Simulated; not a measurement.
System: VSe₂, space group P-3m1 (No. 164).

Starting cell:
```
V Se
1.0
     3.42184    0.00000    0.00000
    -1.71092    2.96340    0.00000
     0.00000    0.00000    6.36869
V Se
1 2
Direct
  0.00000 0.00000 0.00000
  0.33333 0.66667 0.24038
  0.66667 0.33333 0.75962
```

Computed with an electronic-structure code: elements put in turn on all sites of one element of the given relaxed cell, each crystal relaxed again keeping its symmetry; energy over elements is per atom, over the elements' standard states; plane waves with PAW datasets, Γ-centred k mesh; energies extrapolated to zero smearing. Level: r2SCAN.

- wave cutoff: 500 eV

Crystals with magnetic elements were run with spin.

What does the calculation give for the formation energies of the crystals made by putting other elements on the sites of V? The cases: Mo; Ti; Ta.

The lowest is Ti, at −1.3038 eV/atom; the next, Ta, is 0.3937 eV/atom higher.

| element in place of V | formation energy (eV/atom) | volume per atom (Å³) |
| --- | --- | --- |
| Mo | −0.4902 | 21.49 |
| Ti | −1.3038 | 23.14 |
| Ta | −0.9101 | 23.24 |

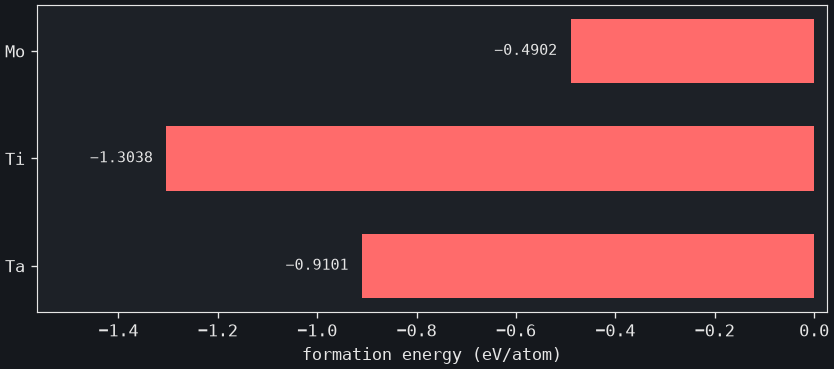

Keep in mind: no spin polarisation, a magnetic state may lie lower; odd electron count without spin.

Cost: 4 timed runs behind this (r2SCAN cell relaxation; inputs of 3 atoms) took 94 s to 3.9 min of wall time each, on one thread of Arm Neoverse V1 or Arm Neoverse V2. Launch command: `dft run input.yaml --threads 1 --pin off --max-ram 2560MiB --backend cpu --events-out ev --progress --plain --runs-dir out`. The hosts were shared, so the times are rough. The program was a development build.
